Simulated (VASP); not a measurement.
The calculation's input:

```
SYSTEM = InSb
PREC = Accurate ; ENCUT = 520
EDIFF = 1E-6 ; ISMEAR = 1
SIGMA = 0.1 ; LREAL = .FALSE.
LASPH = .TRUE. ; NELM = 60
ALGO = Fast ; ISIF = 2
LWAVE = .FALSE. ; LCHARG = .TRUE.
LDIPOL = .TRUE. ; IDIPOL = 3
DIPOL = 0.5 0.5 0.500 ; GGA = PS
LVHAR = .TRUE. ; LVACPOTAV = .TRUE.
KPAR = 8
```

Launched as:

```sh
cat potpaw_PBE.64/In_d/POTCAR potpaw_PBE.64/Sb/POTCAR > POTCAR
mpirun -np 8 vasp_std > vasp.out
```

Not relaxed (largest force 1.1 eV/Å).

Theory: Kohn-Sham DFT of a periodic cell, PBEsol, VASP PAW PBE potentials, recommended in VASP 6.6.1.

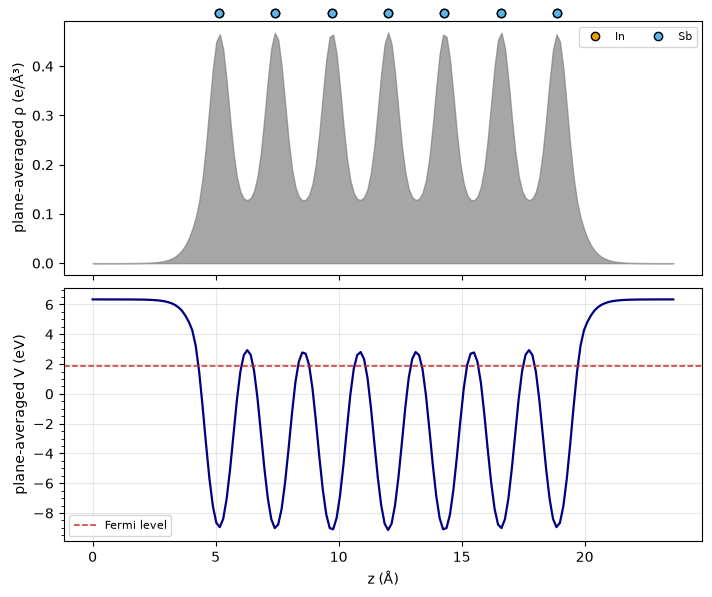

InSb (slab). Plane average of the electrostatic potential energy of an electron and of the valence pseudo-density across the slab. Circles mark the heights of the atoms.

In a PAW calculation such maps are meaningful between the atoms, not at the nuclei.

How far above the Fermi level of the calculation is the vacuum level?

Answer. 4.4 eV.

How thick is the slab, and how wide the vacuum?

Answer. The outermost nuclei are 13.7 Å apart, in 7 atomic planes; the rest of the cell's height, 10.0 Å, is vacuum.

Cost: the VASP run behind this needed 5.2 min of wall time on 8 MPI ranks of AMD EPYC 9R45 (Zen 5). The host was shared, so the time is rough.
